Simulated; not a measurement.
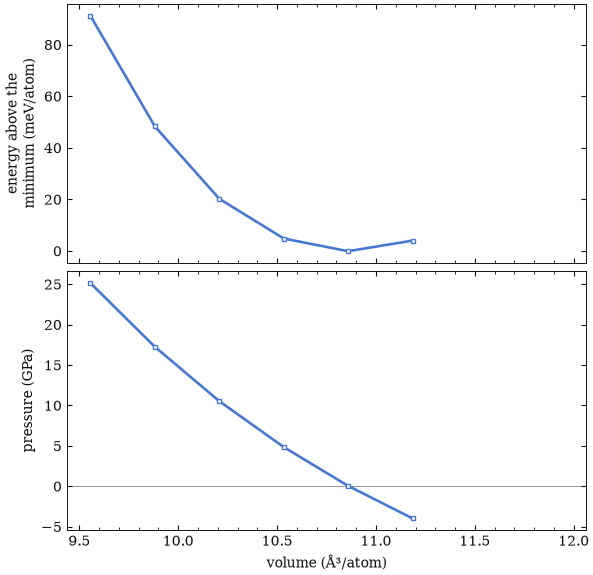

The plot gives the computed energy above the minimum and pressure against volume for LiNbO₃, space group R-3c (No. 167).

Cell as given: a = 5.498 Å, b = 5.498 Å, c = 5.498 Å, α = 56.71°, β = 56.71°, γ = 56.71°; 10 atoms.

Calculation: third-order Birch-Murnaghan fit to density functional energies at scaled volumes of the given relaxed cell, shape and atoms relaxed at each volume (as far as symmetry leaves them free); energies count from the fitted minimum; plane waves with PAW datasets, Γ-centred k mesh. Level: PBE, no spin polarisation.

```
       setting     value
   wave cutoff    420 eV
        k mesh     6×6×6
   occupations  Gaussian
smearing width   0.02 eV
```

The points at volume 11.511 Å³/atom and 11.945 Å³/atom are left out of the plot. What values does the calculation give there?

| volume (Å³/atom) | energy above the minimum (meV/atom) | pressure (GPa) |
| --- | --- | --- |
| 11.511 | 15.5 | −7.31 |
| 11.945 | 40.1 | −10.74 |

Wall-clock times with 10 atoms in the input, where recorded: PBE cell relaxation, 18 s; PBE fixed-volume relaxation (7 runs), 33 to 43 s each. They ran on 2 threads of Arm Neoverse N1. The times give a sense of scale, and aren't a controlled comparison. The hosts were shared with other jobs. The program was a development build.
